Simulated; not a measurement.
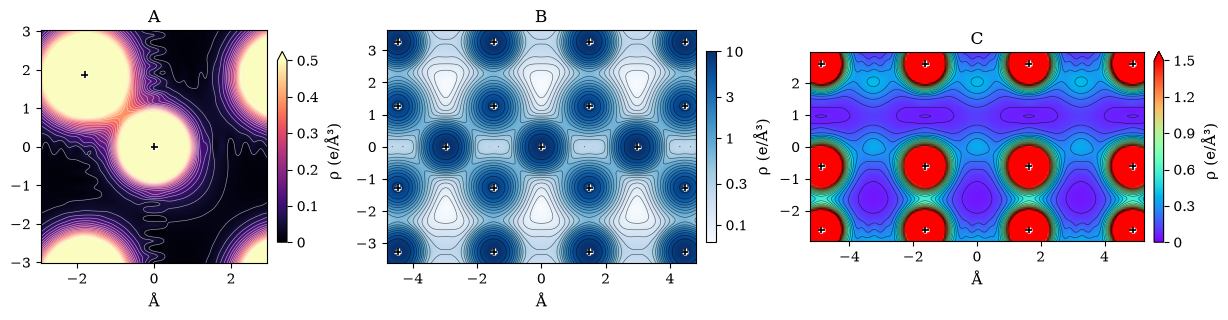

The valence electron density of 3 systems, each on a plane through atoms (crosses mark nuclei in the plane).

Computed with DFT, PBE, PAW with the program's default frozen-core files, scalar-relativistic.

System 1: TiO2, the (11̄0) plane of the conventional cell. Space group P4₂/mnm; computed without spin polarisation.

System 2: CuI, the (100) plane of the conventional cell. Space group P-1; a structure from a database of computed crystals, not necessarily the ambient phase; changed on purpose from its base cell (equal xy, yz and zx shear strains of -3 %, PAW files); computed without spin polarisation.

```cif
data_structure
_symmetry_space_group_name_H-M 'P 1'
_symmetry_Int_Tables_number 1
_cell_length_a 4.3080
_cell_length_b 5.1862
_cell_length_c 5.3429
_cell_angle_alpha 89.660
_cell_angle_beta 89.993
_cell_angle_gamma 87.551
_cell_volume 119.26
loop_
_atom_site_label
_atom_site_type_symbol
_atom_site_fract_x
_atom_site_fract_y
_atom_site_fract_z
_atom_site_occupancy
Cu1 Cu 0.25000 0.57956 0.42044 1
Cu2 Cu 0.75000 0.42044 0.57956 1
I1 I 0.25000 0.22996 0.77004 1
I2 I 0.75000 0.77004 0.22996 1
```

System 3: ZnO, the (010) plane of the conventional cell. Space group P6₃mc; computed pressure about 3 GPa in this cell.

```
Zn O
1.0
     3.26019    0.00000    0.00000
    -1.63010    2.82341    0.00000
     0.00000    0.00000    5.22109
Zn O
2 2
Direct
  0.33333 0.66667 0.00000
  0.66667 0.33333 0.50000
  0.33333 0.66667 0.38210
  0.66667 0.33333 0.88210
```

Match each panel to its system.

Panel A is system 2, CuI: the plane holds Cu and I. Panel B is system 1, TiO2: the plane holds Ti and O. Ti–O (1.96 Å): ρ is about 0.71 e/Å³ halfway. Panel C is system 3, ZnO: the plane holds Zn and O. Zn–O (1.99 Å): ρ at the midpoint is about 0.56 e/Å³.

Timing: 3 timed runs behind this (inputs of 4 to 6 atoms) took 3.4 to 20 s of wall time each, on 1 to 2 threads of Intel Xeon 6975P-C (Granite Rapids) or Intel Xeon Platinum 8488C (Sapphire Rapids). Launch command of the longest: `dft run input.yaml --threads 1 --pin off --max-ram 4096MiB --backend cpu --events-out ev --progress --plain --runs-dir out`. The hosts were shared, and the program was a development build.
